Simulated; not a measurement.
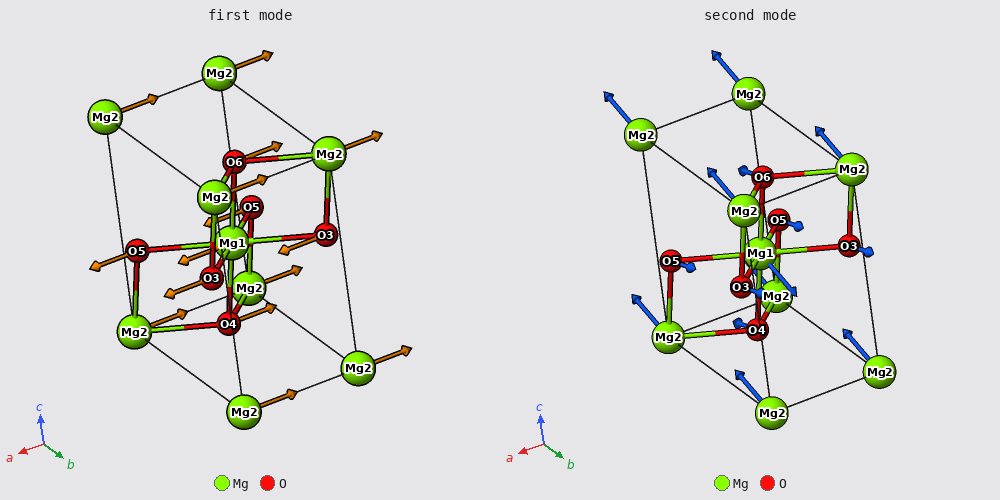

The system is MgO₂ (R-3m, No. 166; 6 atoms in the cell); the picture shows the reference structure; its two panels give the patterns of the first and the second mode as arrows. The energy is mapped over two normal modes frozen in (zone-centre modes of the 6-atom cell of this scan, which folds in the wave vector (0, 1/2, 1/2) of the primitive cell). Coordinates scanned: (1) amplitude of mode 4 (186 cm⁻¹), largest displacement; (2) amplitude of mode 5 (219 cm⁻¹), largest displacement. Nothing is relaxed (the cell and all other modes fixed). The grid has 11 × 11 points; 36 points were computed and 85 follow by symmetry. Points are written as (first, second). Energies: eV per cell, counted from the lowest grid point. Computed with DFT LDA, scalar-relativistic, plane waves, PAW. Settings: cutoff 520 eV, k-mesh 8×6×6 in the order of the run's cell vectors, gaussian smearing 0.05 eV, no spin polarisation.

Its coordinates:

```
CELL_PARAMETERS angstrom
-1.55816 2.69881 0.00000
1.55816 0.89960 3.42615
3.11631 1.79920 -3.42615
ATOMIC_POSITIONS crystal
Mg 0.50000 0.50000 0.50000
Mg 0.00000 0.00000 0.00000
O 0.00000 0.85887 0.57057
O 0.50000 0.35887 0.07057
O 0.00000 0.14113 0.42943
O 0.50000 0.64113 0.92943
```

The input of one point:

```yaml
crystal:
  lattice:
    - [-1.55815641, 2.6988060683, 0.0]
    - [1.55815641, 0.8996020228, 3.4261513666]
    - [3.1163128201, 1.7992040456, -3.4261513666]
  atoms:
    - { symbol: Mg, position: [0.5, 0.5, 0.5] }
    - { symbol: Mg, position: [0.0, 0.0, 0.0] }
    - { symbol: O, position: [0.0, 0.8588665613, 0.5705667193] }
    - { symbol: O, position: [0.5, 0.3588665613, 0.0705667193] }
    - { symbol: O, position: [0.0, 0.1411334387, 0.4294332807] }
    - { symbol: O, position: [0.5, 0.6411334387, 0.9294332807] }
basis:
  ecutwfc: 520.0
kpoints:
  mp_grid: { grid: [8, 6, 6] }
hamiltonian:
  xc: lda
  pseudopotentials: { kind: paw, paw: { folder: soft_1 } }
scf:
  occupations: { method: gaussian, width: 0.05 }
output:
  forces: true
  stress: true
  eigenvalues: true
  write_density: true
  write_potential: true
  elf: true
  volumetric_format: npy
```

Range: amplitude of mode 4 (186 cm⁻¹), largest displacement from −0.181 to 0.181 Å; amplitude of mode 5 (219 cm⁻¹), largest displacement from −0.263 to 0.263 Å.

**What landscape does the calculation give?**

The lowest grid point is at (0.000 Å, 0.000 Å). It is the only kind of minimum in the scanned range. The highest grid point, (−0.181 Å, −0.263 Å), lies 0.702 eV above the lowest. The gap on the k-mesh is 2.6 eV at the lowest point and runs from 2.4 to 2.6 eV over the map.

| second ↓, first → | −0.181 | −0.145 | −0.109 | −0.072 | −0.036 | 0.000 | 0.036 | 0.072 | 0.109 | 0.145 | 0.181 |
| --- | --- | --- | --- | --- | --- | --- | --- | --- | --- | --- | --- |
| 0.263 | 0.702 | 0.613 | 0.544 | 0.494 | 0.464 | 0.454 | 0.464 | 0.494 | 0.544 | 0.613 | 0.702 |
| 0.210 | 0.531 | 0.444 | 0.377 | 0.329 | 0.300 | 0.290 | 0.300 | 0.329 | 0.377 | 0.444 | 0.531 |
| 0.158 | 0.398 | 0.313 | 0.247 | 0.200 | 0.172 | 0.163 | 0.172 | 0.200 | 0.247 | 0.313 | 0.398 |
| 0.105 | 0.302 | 0.219 | 0.155 | 0.109 | 0.082 | 0.072 | 0.082 | 0.109 | 0.155 | 0.219 | 0.302 |
| 0.053 | 0.245 | 0.163 | 0.100 | 0.054 | 0.027 | 0.018 | 0.027 | 0.054 | 0.100 | 0.163 | 0.245 |
| 0.000 | 0.226 | 0.145 | 0.081 | 0.036 | 0.009 | 0.000 | 0.009 | 0.036 | 0.081 | 0.145 | 0.226 |
| −0.053 | 0.245 | 0.163 | 0.100 | 0.054 | 0.027 | 0.018 | 0.027 | 0.054 | 0.100 | 0.163 | 0.245 |
| −0.105 | 0.302 | 0.219 | 0.155 | 0.109 | 0.082 | 0.072 | 0.082 | 0.109 | 0.155 | 0.219 | 0.302 |
| −0.158 | 0.398 | 0.313 | 0.247 | 0.200 | 0.172 | 0.163 | 0.172 | 0.200 | 0.247 | 0.313 | 0.398 |
| −0.210 | 0.531 | 0.444 | 0.377 | 0.329 | 0.300 | 0.290 | 0.300 | 0.329 | 0.377 | 0.444 | 0.531 |
| −0.263 | 0.702 | 0.613 | 0.544 | 0.494 | 0.464 | 0.454 | 0.464 | 0.494 | 0.544 | 0.613 | 0.702 |

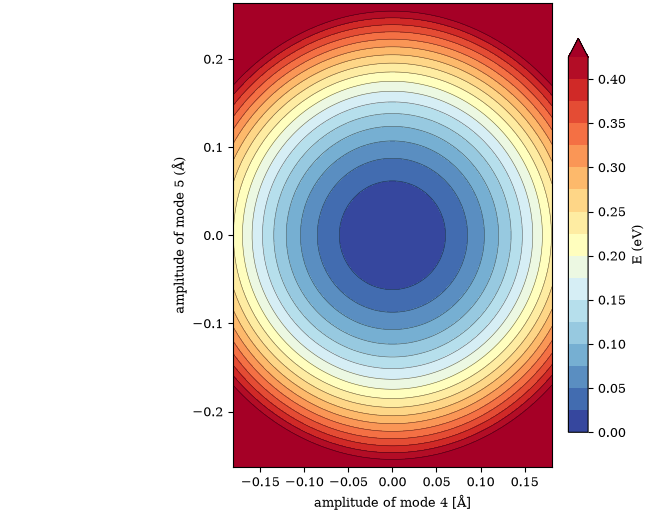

The picture shows filled contours, one colour for all values above the top of the scale. Between grid points the surface is interpolated.

Time for the 36 points that were run: 8.5 min on 2 threads of Arm Neoverse N1, on a shared host.
